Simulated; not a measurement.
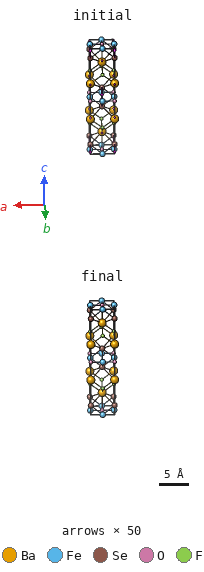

The structure of crystalline Ba2Fe2Se2OF2 (set up in I4/mmm) before (top) and after (bottom) a relaxation, at one scale. The purple arrows give the displacements (the part carried along by the change of the cell is left out), 50 times their true length.

A ball-and-stick model of the conventional cell (2 times the calculation's cell), seen from a free direction. Lengths and directions refer to the drawn axes.

Computed with DFT PBEsol, scalar-relativistic, plane waves, PAW. Settings: plane-wave cutoff 420 eV; k-point mesh 12 × 12 × 12; occupations gaussian; smearing width 0.1 eV; collinear spin; cell and atoms relaxed; force threshold 0.005 eV/Å; at most 80 steps.

Summarise the run.

The run was cut off at its time limit before it had confirmed the relaxation, so the last structure need not be the relaxed one. The largest moves relative to the cell, 0.039 Å, are those of Se atoms. Largest moves by element: Se 0.039 Å, Ba 0.012 Å. F and Fe and O stay in place. The volume changes by −4.0 %, with a = b 4.195 → 4.111 Å (−2.0 %), c 19.522 → 19.513 Å (0.0 %). Near-neighbour distances that change, for instance: Fe–Se 2.734 → 2.676 Å, Fe–O 2.097 → 2.055 Å, Ba–Se 3.348 → 3.308 Å, Ba–F 2.622 → 2.595 Å. The space group stays I4/mmm (No. 139). The energy falls by 11.9 meV per atom in 6 geometry steps. Largest force component: 0.32 eV/Å at the start, 0.00057 eV/Å at the end. Pressure: −3.41 GPa at the start and −0.02 GPa at the end.
